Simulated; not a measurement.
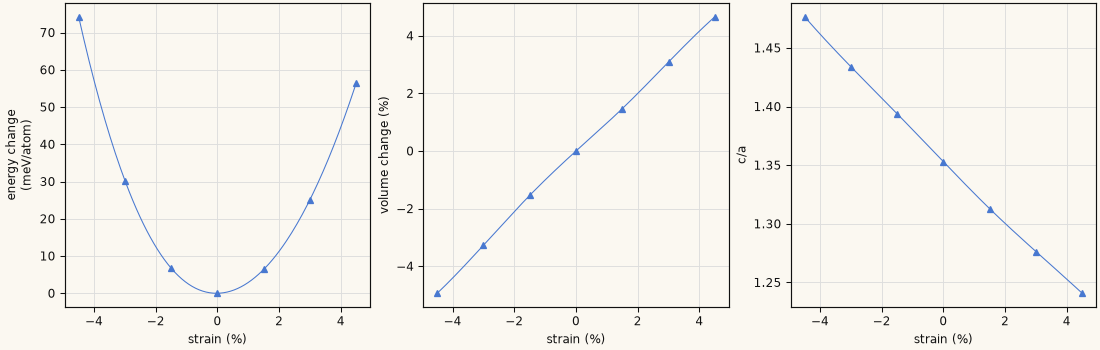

The figure shows the energy change, volume change and c/a against strain for NbRh, space group P4/mmm (No. 123).

Cell as given: a = 2.863 Å, b = 2.863 Å, c = 3.874 Å, α = 90.00°, β = 90.00°, γ = 90.00°; 2 atoms.

Calculation: energy, stress and cell of a relaxed crystal along a series of strains, atoms and what the cell freedom names relaxed within the symmetry; plane waves with PAW datasets, Γ-centred k mesh; energies extrapolated to zero smearing. Level: PBE, no spin polarisation.

| setting | value |
| --- | --- |
| wave cutoff | 420 eV |
| k mesh | 14×14×12 |
| occupations | Gaussian |
| smearing width | 0.1 eV |
| strain kind | biaxial in the ab plane |
| cell freedom | length and tilt of c free |

**Is the given structure stable along this path?**

Yes: the energy rises on both sides of the starting structure, which is therefore a minimum along this path.

**Read off the course of the volume change.**

It rises from −4.94 % at strain −4.5 % to 4.66 % at 4.5 %.

The computed values:

```
strain (%)  energy change (meV/atom)  volume change (%)     c/a
      -4.5                     74.25              -4.94  1.4766
      -3.0                     30.27              -3.27  1.4340
      -1.5                      6.72              -1.54  1.3939
       0.0                      0.00               0.00  1.3530
       1.5                      6.42               1.47  1.3129
       3.0                     25.16               3.09  1.2764
       4.5                     56.50               4.66  1.2408
```

Wall time of the runs with 2 atoms in the input: PBE single point, 5.2 s; PBE cell relaxation (6 runs), 27 to 34 s each. They ran on one thread (processor not recorded). The times give a sense of scale, and aren't a controlled comparison. The program was a development build.
